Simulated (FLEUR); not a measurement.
# TaC: 5 runs along one coordinate

System: TaC (Fm-3m, 2 atoms in the cell).
Method: Kohn-Sham DFT of a periodic cell, RPBE, all-electron, no spin polarisation (FLEUR MaX-R8.1 (later development tree)).

The 5 runs differ only in the geometry, by an even scaling of the cell at fixed fractional positions. The structure derives from an entry of the Crystallography Open Database.

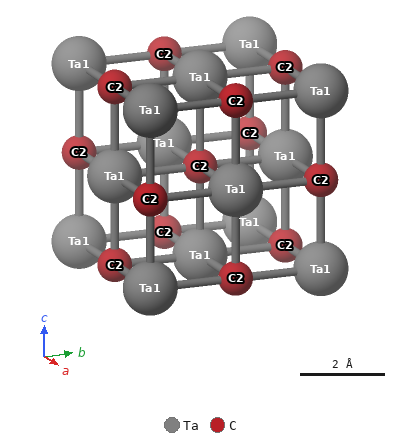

Figure 1. The structure of run 3 (ball-and-stick view of the cell 4 times as large as that of the calculation, set on its symmetry axes, seen slightly off an axis; atoms are numbered from 1 in the order of the input).

### Input of run 3
```
<?xml version="1.0" encoding="UTF-8" standalone="no"?>
<fleurInput fleurInputVersion="0.39">
   <comment>
      TaC                                                                                                 
   </comment>
   <calculationSetup>
      <cutoffs Kmax="5.0" Gmax="15.5" GmaxXC="15.5" numbands="0"/>
      <scfLoop itmax="60" minDistance="0.00001" maxIterBroyd="15" imix="Anderson" alpha="0.05" precondParam="0.0" spinf="2.0" sdNocoIR="T"/>
      <coreElectrons ctail="T" frcor="F" kcrel="0" coretail_lmax="0"/>
      <xcFunctional name="Rpbe" relativisticCorrections="F"/>
      <magnetism jspins="1"/>
      <soc l_soc="F" theta="0.0" phi="0.0" spav="F"/>
      <expertModes spex="0" secvar="F"/>
      <geometryOptimization l_f="F" forcealpha="1.0" forcemix="BFGS" epsdisp="0.00001" epsforce="0.00001"/>
      <ldaU l_linMix="F" mixParam="0.05" spinf="1.0"/>
   </calculationSetup>
   <cell>
      <bzIntegration valenceElectrons="31.0" mode="hist" fermiSmearingEnergy="0.00183747">
         <kPointListSelection listName="default-1"/>
         <!-- k-points included here -->
         <xi:include xmlns:xi="http://www.w3.org/2001/XInclude" href="kpts.xml"> </xi:include>
      </bzIntegration>
      <!-- symmetry operations included here -->
      <xi:include xmlns:xi="http://www.w3.org/2001/XInclude" href="sym.xml"> </xi:include>
      <bulkLattice scale="1.0000000000">
         <bravaisMatrix>
            <row-1>    0.0000000000000000     4.2008611749857998     4.2008611749857998</row-1>
            <row-2>    4.2008611749857998     0.0000000000000000     4.2008611749857998</row-2>
            <row-3>    4.2008611749857998     4.2008611749857998     0.0000000000000000</row-3>
         </bravaisMatrix>
      </bulkLattice>
   </cell>
   <atomSpecies>
      <species name="Tantalum (Ta)" element="Ta" atomicNumber="73">
         <mtSphere radius="2.33" gridPoints="793" logIncrement="0.017"/>
         <atomicCutoffs lmax="10" lnonsphr="8"/>
         <electronConfig flipSpins="F">
            <coreConfig>(1s1/2) (2s1/2) (2p1/2) (2p3/2) (3s1/2) (3p1/2) (3p3/2) (4s1/2) (3d3/2) (3d5/2) (4p1/2) (4p3/2) (4d3/2) (4d5/2)</coreConfig>
            <valenceConfig>(5s1/2) (5p1/2) (5p3/2) (6s1/2) (4f5/2) (4f7/2) (5d3/2) (5d5/2)</valenceConfig>
            <stateOccupation state="(5d3/2)" spinUp="0.600000" spinDown="0.600000"/>
            <stateOccupation state="(5d5/2)" spinUp="0.900000" spinDown="0.900000"/>
         </electronConfig>
         <energyParameters s="6" p="6" d="5" f="4"/>
         <lo type="SCLO" l="0" n="5" eDeriv="0"/>
         <lo type="SCLO" l="1" n="5" eDeriv="0"/>
         <lo type="SCLO" l="2" n="5" eDeriv="2"/>
         <lo type="SCLO" l="3" n="4" eDeriv="2"/>
      </species>
      <species name="Carbon (C)" element="C" atomicNumber="6">
         <mtSphere radius="1.44" gridPoints="493" logIncrement="0.021"/>
         <atomicCutoffs lmax="8" lnonsphr="6"/>
         <electronConfig flipSpins="F">
            <coreConfig>(1s1/2)</coreConfig>
            <valenceConfig>(2s1/2) (2p1/2) (2p3/2)</valenceConfig>
            <stateOccupation state="(2p1/2)" spinUp="0.333333" spinDown="0.333333"/>
            <stateOccupation state="(2p3/2)" spinUp="0.666667" spinDown="0.666667"/>
         </electronConfig>
         <energyParameters s="2" p="2" d="3" f="4"/>
         <lo type="SCLO" l="0" n="2" eDeriv="2"/>
         <lo type="SCLO" l="1" n="2" eDeriv="2"/>
         <lo type="SCLO" l="2" n="3" eDeriv="2"/>
      </species>
   </atomSpecies>
   <atomGroups>
      <atomGroup species="Tantalum (Ta)">
         <relPos label="                   1">.0000000000 .0000000000 .0000000000</relPos>
         <force calculate="T" relaxXYZ="TTT"/>
      </atomGroup>
      <atomGroup species="Carbon (C)">
         <relPos label="                   2">1.000/2.000 1.000/2.000 1.000/2.000</relPos>
         <force calculate="T" relaxXYZ="TTT"/>
      </atomGroup>
   </atomGroups>
   <output dos="F" band="F" slice="F">
      <checks vchk="F" cdinf="F"/>
      <bandDOS minEnergy="-.5*Htr" maxEnergy="0.5*Htr" sigma="0.015" storeEVData="T"/>
      <vacuumDOS vacdos="F" integ="F" star="F" nstars="0" locx1="0.0" locy1="0.0" locx2="0.0" locy2="0.0" nstm="0" tworkf="0.0"/>
      <unfoldingBand unfoldBand="F" supercellX="1" supercellY="1" supercellZ="1"/>
      <plotting iplot="0" polar="F">
         <plot TwoD="T" vec1="  1.0  0.0  0.0" vec2="  0.0  1.0  0.0" vec3="  0.0  0.0  1.0" zero="  0.0  0.0  0.0" file="plot"/>
      </plotting>
      <chargeDensitySlicing numkpt="0" minEigenval="0.0" maxEigenval="0.0" nnne="0" pallst="F"/>
      <specialOutput eonly="F"/>
      <moessbauerParams electricFieldGradient="T" isomerShift="T" coreHyperfine="T" valenceHyperfine="T"/>
      <magneticCircularDichroism mcd="F" energyLo="-10.0" energyUp="0.0"/>
   </output>
  <!-- We include the file relax.xml here to enable relaxations (see documentation) -->
  <xi:include xmlns:xi="http://www.w3.org/2001/XInclude" href="relax.xml"> <xi:fallback/> </xi:include>
</fleurInput>
```

Command:
```bash
inpgen -f crystal.txt -profile fastHighL; fleur_MPI
```

Lattice vectors (Å) and fractional positions of run 3:
```
   0.000000    2.223000    2.223000
   2.223000    0.000000    2.223000
   2.223000    2.223000    0.000000
Ta  0.000000  0.000000  0.000000
C   0.500000  0.500000  0.500000
```

Run 2 has the same physical settings and fractional positions; its lattice vectors (Å) are:
```
   0.000000    2.192956    2.192956
   2.192956    0.000000    2.192956
   2.192956    2.192956    0.000000
```

### Results, with one run withheld

| run | volume per atom (Å³) | free energy per atom, from the lowest run given (meV) |
| --- | --- | --- |
| 1 | 10.326 | 105.24 |
| 2 | 10.546 | ? |
| 3 | 10.985 | 11.72 |
| 4 | 11.425 | 0.00 |
| 5 | 11.645 | 6.49 |

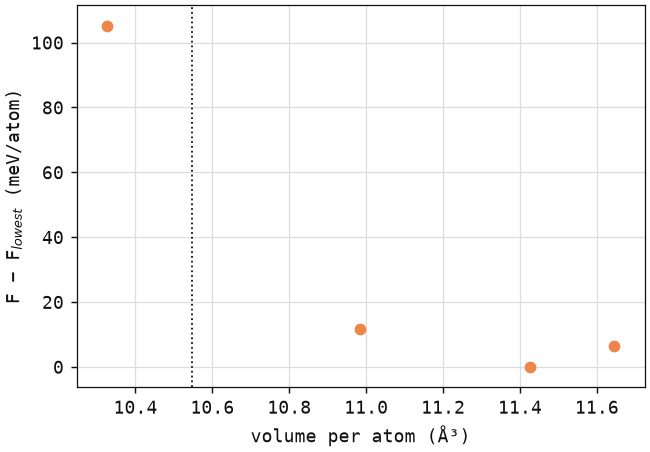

Figure 2. Free energy per atom of the runs given; the dotted line marks run 2.

Estimate the energy of run 2 from the others.

A quadratic polynomial in V^(−2/3) (the Birch–Murnaghan form), fitted to the 4 runs given, misses them by at most 0.05 meV per atom. With x = V^(−2/3) − 0.20126 Å⁻², it reads F = 6.3689 + 4171.2 x + 6.3387e+05 x² (meV per atom). At run 2 it gives 62.54 meV per atom, and the run itself gives 62.52. The fit has its minimum at 11.353 Å³ per atom, where V d²F/dV² gives 312 GPa: the bulk modulus at this level, since symmetry fixes the shape and the positions.

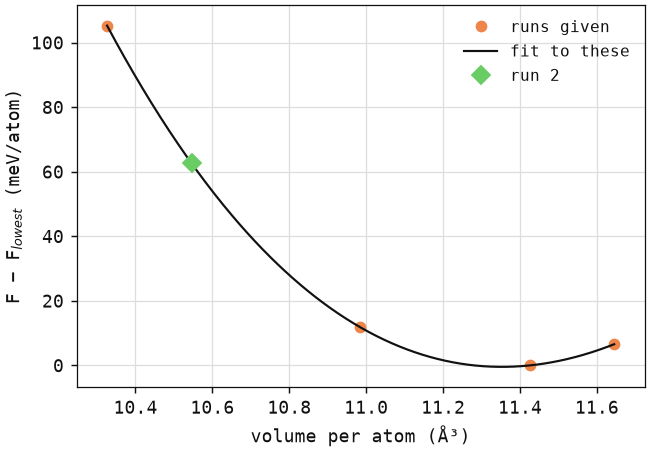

Figure 3. The fit and the withheld run.

### Output (run 2)
```
Welcome to FLEUR        (www.flapw.de)
      MaX-Release 8.1          (www.max-centre.eu)

 ========== k-point set info ==========
 Selected k-point list: default-1
 k-point list type: mesh
 10 x 10 x 10
 Number of k points: 47

 ------------Calculation Setup---------------------------
 Number of MPI-tasks      :            1
 Number of PE/node        :            1
 Number of OMP-threads    :            1
 Most efficient MPI parallelization for:
           1          47
 Additional eigenvalue parallelization possible
 Number of basis functions:          367
 Approximate size of matrices (H+S) per k-point:         0.002 GB
 --------------------------------------------------------

 Iteration:     1   Distance:      26.45733765 me/bohr^3

 Iteration:     2   Distance:      22.64251550 me/bohr^3

 Iteration:     3   Distance:       8.31241410 me/bohr^3

 Iteration:     4   Distance:       6.36251100 me/bohr^3

 Iteration:     5   Distance:       3.85125787 me/bohr^3

 Iteration:     6   Distance:       1.05466573 me/bohr^3

 Iteration:     7   Distance:       0.37474934 me/bohr^3

 Iteration:     8   Distance:       0.09056457 me/bohr^3

 Iteration:     9   Distance:       0.05826044 me/bohr^3

 Iteration:    10   Distance:       0.02093491 me/bohr^3

 Iteration:    11   Distance:       0.01738548 me/bohr^3

 Iteration:    12   Distance:       0.00165580 me/bohr^3

 Iteration:    13   Distance:       0.00011603 me/bohr^3

 Iteration:    14   Distance:       0.00010825 me/bohr^3

 Iteration:    15   Distance:       0.00000408 me/bohr^3

 ********************************************************************
 Run finished successfully
 Stop message:
   all done
 ********************************************************************
```

Notes: Spin–orbit coupling is left out, which matters for Ta.

Time and hardware: 5 timed runs behind this (RPBE equation of state; inputs of 2 atoms) took 35 to 40 s of wall time each (median 37 s), on one thread of Arm Neoverse V1. The hosts were shared, so the times are rough.
